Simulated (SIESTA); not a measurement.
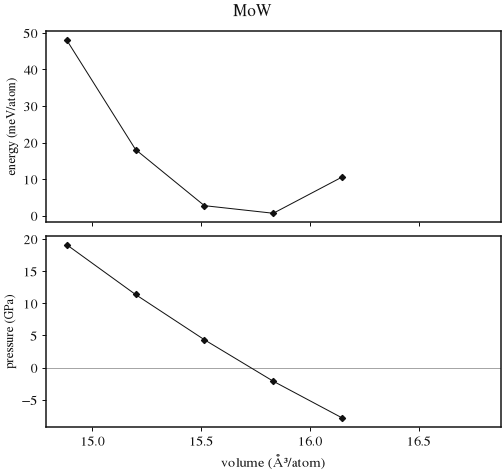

Plotted: energy and pressure against volume for MoW, space group Cmmm (No. 65).

Structure:
```yaml
crystal:
  lattice:
    - [1.57928, -2.23430, 0.00000]
    - [1.57928, 2.23430, 0.00000]
    - [0.00000, 0.00000, 4.48659]
  atoms:
    - { symbol: W, position: [0.50000, 0.50000, 0.50000] }
    - { symbol: Mo, position: [0.00000, 0.00000, 0.00000] }
```

Method: DFT in numerical atomic orbitals with pseudopotentials, no spin polarisation; energies at scaled volumes of the given cell, shape and fractions fixed, counted from the fit's minimum, third-order Birch-Murnaghan fit (SIESTA 5.4.2). Level: PBEsol.

| setting | value |
| --- | --- |
| k mesh | 10×10×6 |
| occupations | Fermi–Dirac |
| smearing width | 0.05 eV |
| potentials | PseudoDojo 0.4 standard, converted to PSML, two zetas on semicore shells |
| program settings | basis DZP, mesh cutoff 800 Ry |

The points at volume 16.46 Å³/atom and 16.78 Å³/atom are left out of the plot. What values does the calculation give there?

```csv
volume (Å³/atom),energy (meV/atom),pressure (GPa)
16.46,31.16,-12.88
16.78,61.24,-17.46
```

Limits of the calculation: mulliken charges of long orbitals; short basis over semicore shells; the atomic fractions, and in a volume scan the shape, are frozen while scaling, which makes layered, chain and framework solids too stiff.

The PBEsol equation of state behind this (2 atoms in its input) took 12 min on one thread of Arm Neoverse V1. The host was shared with other jobs.
